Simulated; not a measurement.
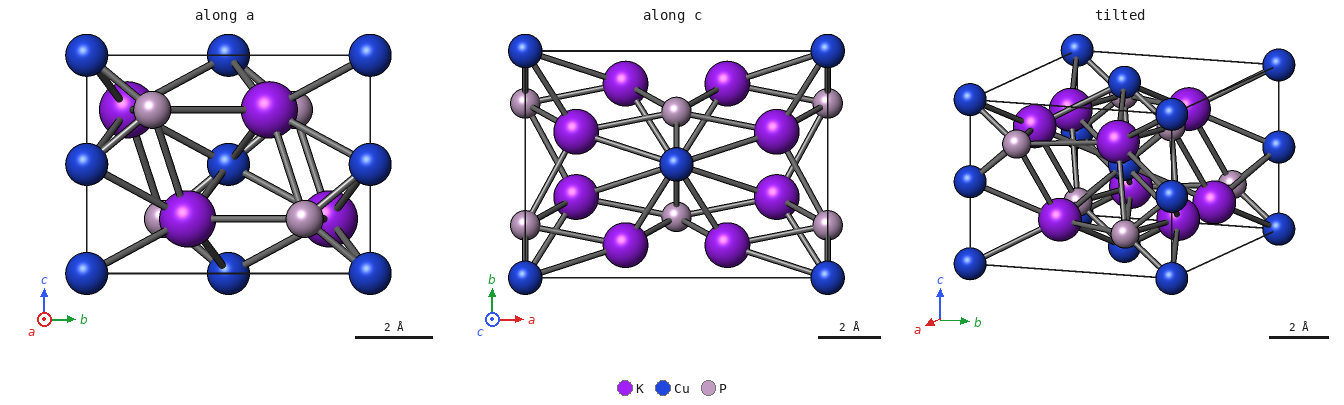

Drawn in the ball-and-stick manner and seen along the a axis, along the c axis and slightly off an axis. The conventional unit cell is outlined; an atom on or near a face, edge or corner is repeated at each equivalent position. Cell: a = 9.883 Å, b = 7.412 Å, c = 5.704 Å, α = 90.00°, β = 90.00°, γ = 90.00°.

The stoichiometry is K$_{2}$CuP. Space group Cmcm (No. 63), lattice base-centred orthorhombic. With Z = 4, the cell contains 8 K, 4 Cu, 4 P. The coordination shell of P holds eight K and two Cu (about 3.3 to 3.5 Å to K, 2.2 Å to Cu). Some metal-metal contacts may not be counted. With all bonds counted the structure is a three-dimensional framework. Leaving out the bonds to K, what remains is CuP chains along [001].

The structure was taken from a structure listed in the Materials Project. Earlier steps of the study may have refined or changed the cell and positions. It was run through an electronic-structure code as a DFT input.

A run of the PBE single point behind this (8 atoms in its input) took 4.5 s of wall time on 4 threads of Arm Neoverse V1. The host was shared with other jobs. The program was a development build.
